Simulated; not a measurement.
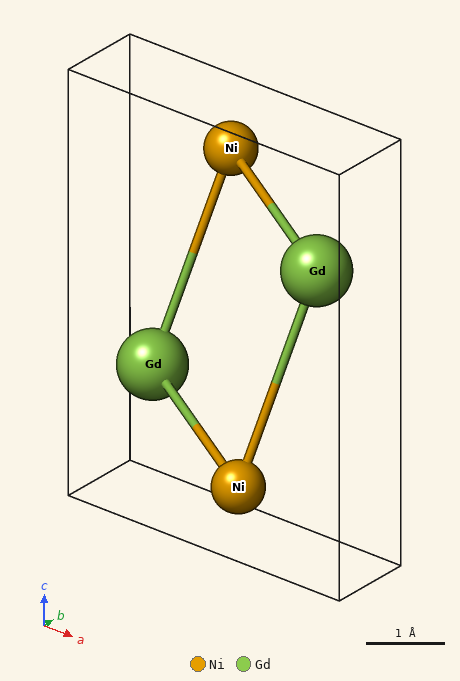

The figure gives a ball-and-stick picture of the atoms, viewed slightly off an axis. The edges of the cell (the run's own, in a reduced setting) are marked.

```cif
data_structure
_symmetry_space_group_name_H-M 'P 1'
_symmetry_Int_Tables_number 1
_cell_length_a 3.7888
_cell_length_b 4.2700
_cell_length_c 5.5330
_cell_angle_alpha 90.000
_cell_angle_beta 110.022
_cell_angle_gamma 90.000
_cell_volume 84.10
loop_
_atom_site_label
_atom_site_type_symbol
_atom_site_fract_x
_atom_site_fract_y
_atom_site_fract_z
_atom_site_occupancy
Ni1 Ni 0.57050 0.25000 0.14100 1
Ni2 Ni 0.42950 0.75000 0.85900 1
Gd1 Gd 0.85980 0.25000 0.71960 1
Gd2 Gd 0.14020 0.75000 0.28040 1
```

Theory: DFT, PAW plane waves, PBE. Numerical settings: plane waves up to 420 eV, k-points about 0.37 Å⁻¹ apart, cold smearing of 0.17 eV, collinear spins.

### Which sites are magnetic, and in what arrangement?

In the lowest state found: ferromagnetic (within this cell). Site moments: 2 Gd +7.0 μB. The net spin moment of the whole cell is 14.5 μB, including what lies between the atoms and on sites without an arrow.

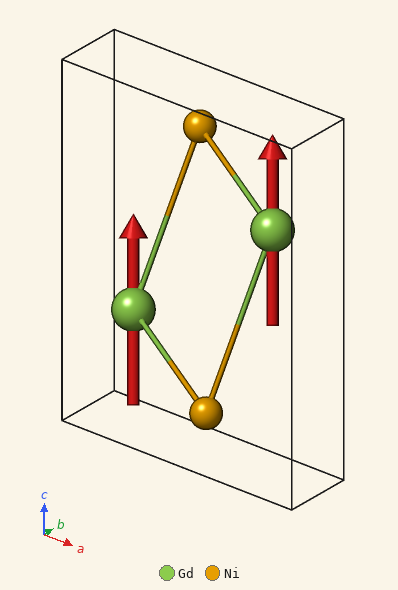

Arrows are the site magnetic moments above 0.25 μB; longer means larger, and red and blue are up and down (without spin-orbit coupling the axis itself is arbitrary).

Note that this is a structure as deposited in the Crystallography Open Database, scaled to 102.0 % of the listed volume, and that it hasn't been relaxed. It went into a calculation with the program.

Time and hardware: the run behind this (4 atoms in its input) took 51 s (wall time) on one thread (processor not recorded). The program was a development build.
